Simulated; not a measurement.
```
Eu Cu S F
1.0
    -3.95965   -3.95965    0.00000
     3.95965   -3.95965    0.00000
     0.00000    0.00000    8.76495
Eu Cu S F
4 4 4 4
Direct
  0.75000 0.25000 0.32689
  0.25000 0.75000 0.32689
  0.75000 0.75000 0.67311
  0.25000 0.25000 0.67311
  0.00000 0.50000 0.00000
  0.50000 0.00000 0.00000
  0.50000 0.50000 0.00000
  0.00000 0.00000 0.00000
  0.25000 0.75000 0.83561
  0.75000 0.25000 0.83561
  0.25000 0.25000 0.16439
  0.75000 0.75000 0.16439
  0.00000 0.50000 0.50000
  0.50000 0.00000 0.50000
  0.50000 0.50000 0.50000
  0.00000 0.00000 0.50000
```

Space group P4/nmm; Hubbard U of 4 eV on Eu f and 4 eV on Cu d only; spin-polarised.

Method: DFT PBE+U, scalar-relativistic, plane waves, PAW.

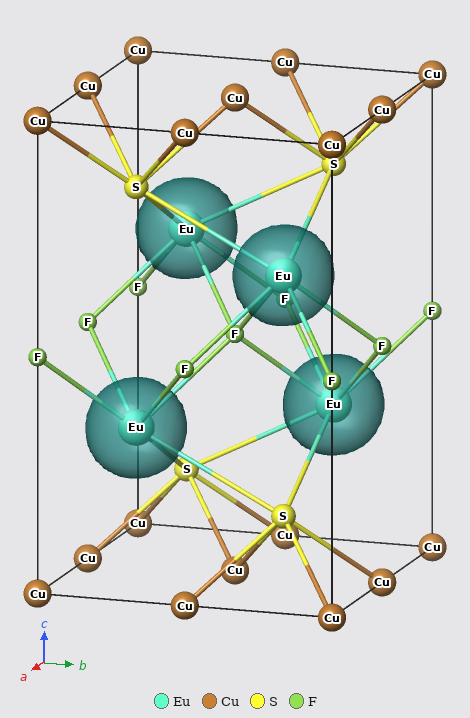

EuCuSF. Isosurface of the spin density at +0.2 e/Å³ (teal), seen slightly off an axis. Sticks mark near contacts.

> Which atoms carry the moments, and with what signs?

The largest spin moments sit on Eu: +6.7 μB (×4) in one cell of 16 atoms: parallel moments (a ferromagnetic arrangement) in this solution. The cell of the calculation (16 atoms) carries 28.0 μB of net spin moment.

The PBE+U single point behind this (16 atoms in its input) needed 6.1 s of wall time on 8 threads of Arm Neoverse V2, with a peak memory of 1.3 GiB. Command: `dft run input.yaml --threads 8 --pin off --max-ram 14336MiB --backend cpu --events-out ev --progress --plain --runs-dir out`. The host was shared, so the time is rough. The program was a development build.
